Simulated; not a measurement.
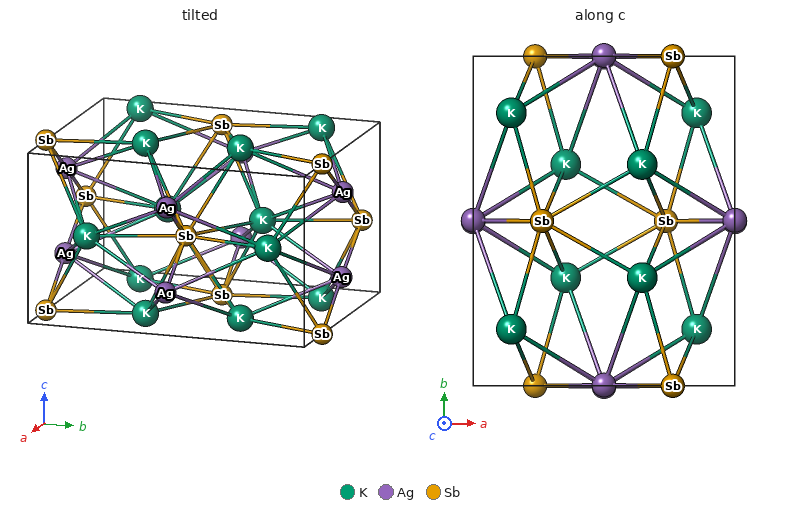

Structure drawing (ball-and-stick), viewed slightly off an axis and along the c axis. One conventional unit cell is framed, with atoms on its boundary repeated. Cell: a = 8.26 Å, b = 10.40 Å, c = 6.26 Å, α = 90.00°, β = 90.00°, γ = 90.00°.

About the cell: it is a structure as deposited in the Crystallography Open Database, scaled to 99.0 % of the listed volume, and it is unrelaxed. It went into a calculation with the program.

Q: Characterise what is shown.

A: Its composition is K$_{2}$AgSb. The lattice is base-centred orthorhombic and the space group C222_1 (No. 20). The cell comprises 4 formula units: 8 K, 4 Ag, 4 Sb. The Sb atoms are each bonded to eight K and two Ag (about 3.6 to 3.7 Å to K, 2.7 Å to Ag). Some metal-metal contacts may not be counted. With all bonds counted the structure is a three-dimensional framework. Leaving out the bonds to K, what remains is AgSb chains along [001].

Run with DFT, PAW plane waves, r2SCAN and these settings: an energy cutoff of 500 eV, k-points about 0.25 Å⁻¹ apart, Fermi-Dirac smearing of 0.017 eV, no spin polarisation.

Q: Does it come out as a metal, or with a gap?

A: A semiconductor at this level, with a gap of 1.40 eV on the k-mesh.

Q: What net charge does each kind of atom have (Bader)?

A: K +0.75 e; Ag -0.35 e; Sb -1.15 e.

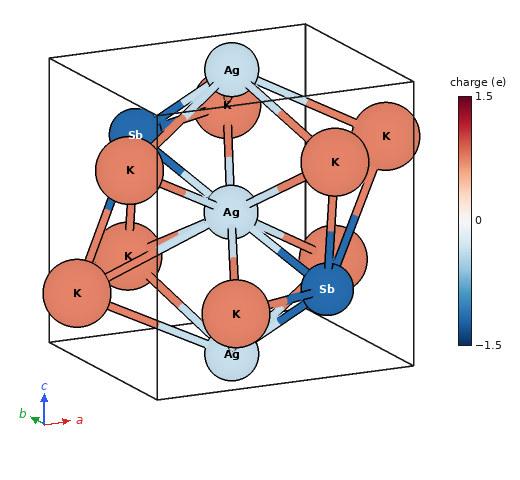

The atoms coloured by those charges. The run's cell of 8 atoms is drawn, so axes and origin can differ from the first picture.

Q: Is the structure relaxed at this level of theory?

A: No. The largest force is 0.19 eV/Å, on Sb. The pressure is 0.6 GPa, so the cell would expand.

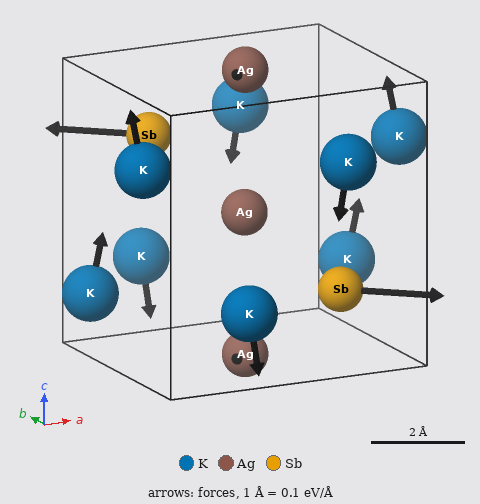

The forces as arrows. The run's cell of 8 atoms is drawn, so axes and origin can differ from the first picture.

Run time: the run behind this (8 atoms in its input) took 4.3 min on one thread (processor not recorded). The program was a development build.
